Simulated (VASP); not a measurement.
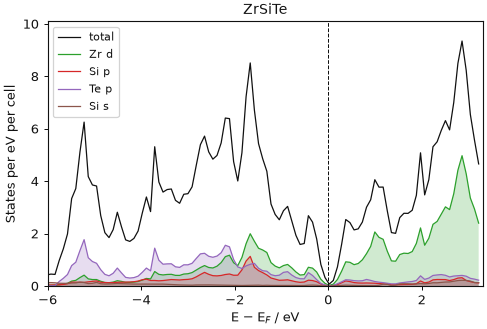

Density of states. Energies are counted from the Fermi level. The partial curves are projected inside the PAW spheres; the rest of the total lies in parts that aren't drawn and between the spheres.

Structure: ZrSiTe, space group P4/nmm (No. 129), 6 atoms in the cell; a = 3.689 Å, c = 9.138 Å (tetragonal axes).

Computed with VASP: PBE, VASP PAW PBE potentials, release 64 (Zr_sv, Si, Te), no spin polarisation, no spin-orbit coupling, 10×10×4 k mesh in the self-consistent step, 520 eV cutoff, Methfessel-Paxton smearing of 0.1 eV.

Question: Metal or insulator, and how many states lie at the Fermi level?

Answer: It is a metal. The density of states is about 0.23 per eV and cell at the Fermi level (mean within 0.1 eV) and changes fast nearby: within 0.3 eV it runs from 0.072 to 2.2 per eV and cell.

The density of states was taken on a 15×15×6 mesh with the tetrahedron method. Spin-orbit coupling is left out, which matters for Te. The bands overlap only a little at an even electron count, and semilocal functionals can close small gaps, so the real material need not be a metal. The cell was derived from a database entry in an earlier step, so it needn't be the measured one.

Timing: the VASP run behind this (6 atoms in its input) took 2.4 min on 4 MPI ranks of Intel Xeon Platinum 8488C (Sapphire Rapids). The command was `mpirun -np 4 vasp_std > vasp.out`. The host was shared, so the time is rough.
